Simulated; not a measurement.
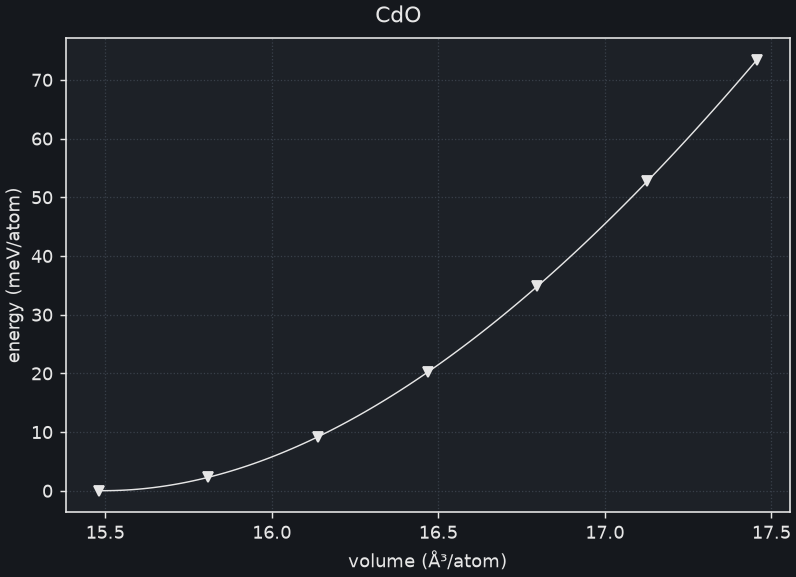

The plot gives the computed energy against volume for CdO, space group P6_3mc (No. 186).

The given structure:
```xyz
4
Lattice="3.6439 0.0000 0.0000 -1.8219 3.1557 0.0000 0.0000 0.0000 5.7285" Properties=species:S:1:pos:R:3 pbc="T T T"
Cd    0.0000    2.1038    5.7208
Cd    1.8219    1.0519    2.8566
O     0.0000    2.1038    2.2126
O     1.8219    1.0519    5.0768
```

How it was computed, with an electronic-structure code: plane-wave DFT, no spin polarisation; energies at scaled volumes of the given cell, shape and fractions fixed, counted from the fit's minimum, third-order Birch-Murnaghan fit. Level: LDA.

k mesh 8×8×5; occupations Fermi–Dirac; smearing width 0.05 eV; potentials built-in PAW; wave cutoff 420 eV; density cutoff 1680 eV.

This calculation gives: equilibrium volume 15.49 Å³/atom and bulk modulus 119 GPa.

Now the level changes from LDA to PBEsol. What happens?

The equilibrium volume rises from 15.49 to 16.10 Å³/atom (+3.9 %) and the bulk modulus falls from 119 to 106 GPa (−11 %).

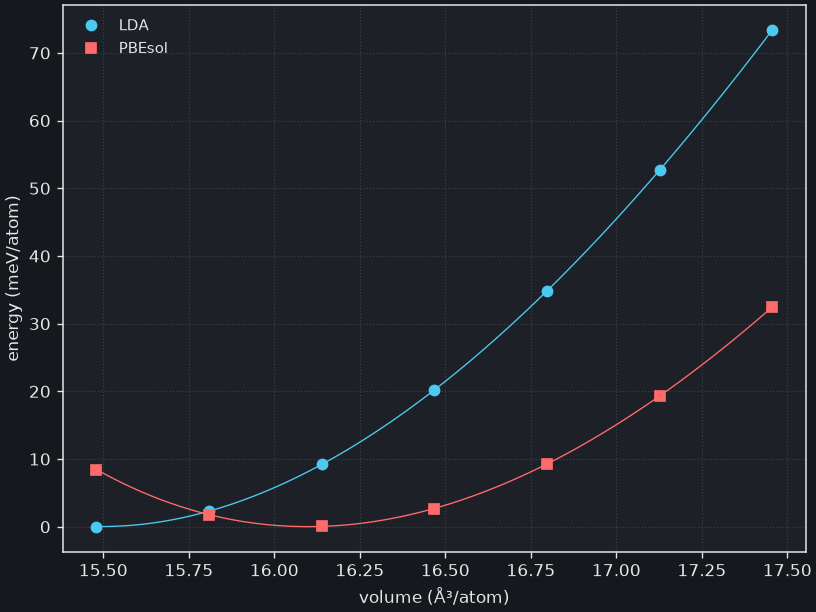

The two results together.

For LDA, limits of the calculation: the fit and the printed pressures don't fully agree, or the minimum lies near the end of the range; shape and atomic fractions are frozen while scaling, which makes layered, chain and framework solids too stiff.

For PBEsol, limits of the calculation: shape and atomic fractions are frozen while scaling, which makes layered, chain and framework solids too stiff.

V0 and the bulk modulus come from third-order Birch–Murnaghan fits.

Wall-clock times with 4 atoms in the input: LDA single point (7 runs), 2.1 to 3.6 s each; PBEsol single point (7 runs), 2.2 to 3.4 s each; LDA equation of state, 19 s; PBEsol equation of state, 19 s. They ran on 2 threads of Arm Neoverse V2. Each time covers all that its run computed. The hosts were shared with other jobs. The program was a development build.
